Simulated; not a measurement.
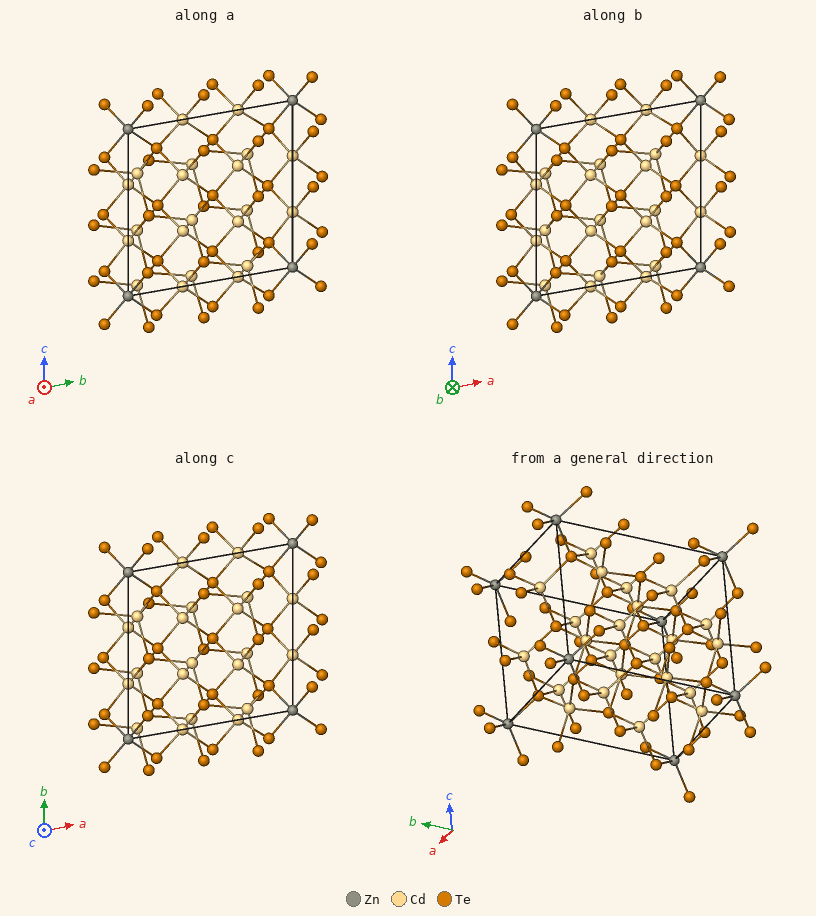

The image is a ball-and-stick drawing of a crystal, viewed along the a axis, along the b axis, along the c axis and from a general direction. The outline marks the simulation cell. Some atoms of the next cells are drawn as well.

The bonds drawn are Cd–Te up to 3.61 Å, Te–Zn up to 3.38 Å (cut-off distances).

The composition is ZnCd17Te18.

> Which atoms are bonded to Zn?

Four Te in a tetrahedral arrangement.

> What does the coordination shell of Cd look like?

Each Cd has four Te in a tetrahedral arrangement.

> How far does the bonding extend?

The bonds build a three-dimensional framework.

The cell started as a structure listed in the Materials Project, repeated into a supercell with a point defect put in. The atoms were relaxed in a fixed cell with DFT PBE, scalar-relativistic, plane waves, PAW.

Cost: the PBE relaxation behind this (36 atoms in its input) took 14 min (wall time) on 4 threads of Arm Neoverse V2, with a peak memory of 8.7 GiB. The host was shared, and the program was a development build.
